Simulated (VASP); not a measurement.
The compound is FeI2 (space group P-3m1, No. 164), taken as the geometry relaxed with VASP 6.6.1, VASP Kohn-Sham DFT of a periodic cell, PBE, VASP PAW PBE potentials, recommended, release 54.

```cif
data_structure
_symmetry_space_group_name_H-M 'P-3m1'
_symmetry_Int_Tables_number 164
_cell_length_a 4.0253
_cell_length_b 4.0253
_cell_length_c 7.3449
_cell_angle_alpha 90.000
_cell_angle_beta 90.000
_cell_angle_gamma 120.000
_cell_volume 103.07
loop_
_atom_site_label
_atom_site_type_symbol
_atom_site_symmetry_multiplicity
_atom_site_Wyckoff_symbol
_atom_site_fract_x
_atom_site_fract_y
_atom_site_fract_z
_atom_site_occupancy
I1 I 2 d 0.66667 0.33333 0.78067 1
Fe1 Fe 1 a 0.00000 0.00000 0.00000 1
```

Describe how the polyhedra about Fe are linked (bonds: Fe–I below 3.2 Å).

Fe: FeI6 octahedron, sharing edges with six neighbours.

They form layers of edge-sharing octahedra parallel to (001).

Centre to centre across a shared edge: 4.03 Å.

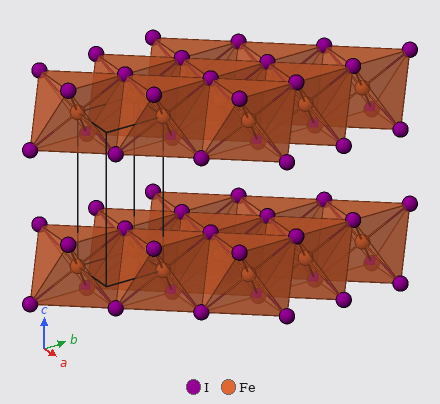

Polyhedra are drawn about Fe (bonds: Fe–I below 3.2 Å); other atoms are plain spheres.

Timing: the PBE cell relaxation behind this (3 atoms in its input) took 18 min (wall time) on one MPI rank of Intel Xeon Platinum 8259CL (Skylake/Cascade Lake). The command was `mpirun -np 1 vasp_std > vasp.out`. The host was shared with other jobs, which can slow a run.
